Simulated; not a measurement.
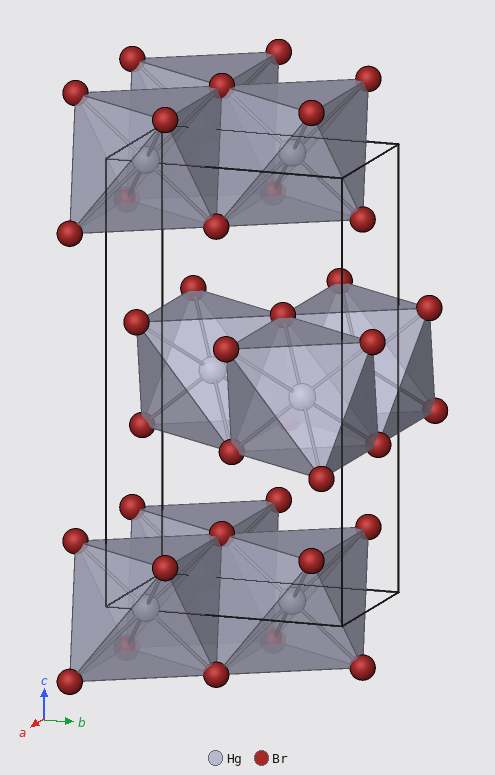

Drawn in the polyhedral manner and seen slightly off an axis. The lines enclose the conventional unit cell; boundary atoms appear with their images. A few atoms beyond the faces are included.

HgBr2, space group Cmc2_1 (No. 36), a = 4.23 Å, b = 6.59 Å, c = 12.02 Å, α = 90.00°, β = 90.00°, γ = 90.00°.

Level of theory and settings: DFT, PBE, plane waves, PAW, a 420 eV plane-wave basis, k-points about 0.26 Å⁻¹ apart, Fermi-Dirac smearing of 0.02 eV, no spin polarisation.

What is the electronic character?

A semiconductor at this level, with a gap of 1.80 eV, indirect; the smallest direct gap is 1.90 eV.

Which way would the volume go on relaxing?

The computed pressure is 4.8 GPa (compressed: it would expand). The stress isn't hydrostatic: its largest component is 5.6 GPa in size.

Origin of the cell: a structure based on an entry of the Crystallography Open Database. The cell was then strained or its atoms displaced on purpose. It was run through an electronic-structure code as a DFT input.

At this level of theory the run's own cell isn't at rest (compressed, at 5 GPa), so its distances can differ from those at equilibrium, the more so the softer the solid.

Time and hardware: the PBE single point behind this (6 atoms in its input) took 7.7 s (wall time) on 4 threads of Arm Neoverse V1, with a peak memory of 0.54 GiB. Launch command: `dft run input.yaml --threads 4 --pin off --max-ram 4608MiB --backend cpu --events-out ev --progress --plain --runs-dir out`. The host was shared with other jobs. The program was a development build.
